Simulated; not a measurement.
System: vacancy (removed P) in AlP.

Starting cell:
```xyz
2
Lattice="0.0000 2.7537 2.7537 2.7537 0.0000 2.7537 2.7537 2.7537 0.0000" Properties=species:S:1:pos:R:3 pbc="T T T"
Al    0.0000    0.0000    0.0000
P     4.1305    4.1305    4.1305
```

Method: charge states of a point defect in a periodic supercell, each relaxed, energies over the elements' standard states with the Fermi level at the host's valence band top, point-charge and potential alignment terms added, no band filling term, levels over that top; plane waves with PAW datasets; energies extrapolated to zero smearing. Level: PBE, allowed.

host atoms in supercell 32; wave cutoff 420 eV; k mesh 2×2×2; occupations Gaussian; smearing width 0.01 eV; k shift (0.5, 0.5, 0.5) (mesh steps); start displacement 0 Å; defect kind vacancy; removed element P; defect place (0.75, 0.75, 0.75) (fraction of the host cell vector); host gap 1.632 eV; static dielectric xx yy zz (10.38, 10.38, 10.38).

What does the calculation give for the formation energy of each charge state against the Fermi level?

The stable charge changes at 0.01 eV (+3/+1) and 1.40 eV (+1/0) above the valence band top. Of the charges run, the lowest is +3 at the valence band top, +1 at mid-gap and 0 at the conduction band bottom, 1.63 eV higher. Charge +2 is never the lowest although its neighbours on both sides are, a negative-U behaviour. With the Fermi level at mid-gap the formation energy is 3.8 eV against the elements' standard states.

| charge | formation energy with the Fermi level at the valence band top (eV) |
| --- | --- |
| +3 | 2.98 |
| +2 | 3.04 |
| +1 | 2.99 |
| 0 | 4.39 |
| −1 | 6.18 |

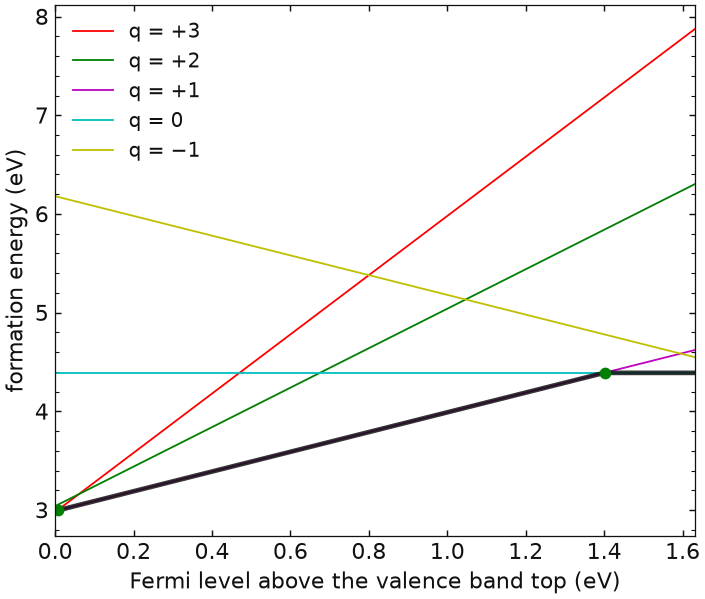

The thick line follows the lowest charge state; the axis spans the host's computed gap.

Keep in mind: a crossing between the sampled k points may be missed; charged cell in a neutralising background; coarse k mesh; fractional moment from partly filled bands; moments loosely converged; narrow smearing for a metal; potential alignment in doubt; small supercell; symmetry that the supercell leaves at the site kept.

Wall time of the runs: PBE single point (32 atoms), 3.9 s; PBE relaxation (5 runs, 31 atoms), 17 s to 2.7 min each. They ran on 4 threads of Arm Neoverse V1. Launch command: `dft run input.yaml --threads 4 --pin off --max-ram 6144MiB --backend cpu --events-out ev --progress --plain --runs-dir out`. Each time covers all that its run computed. The machines were shared, and the program was a development build.
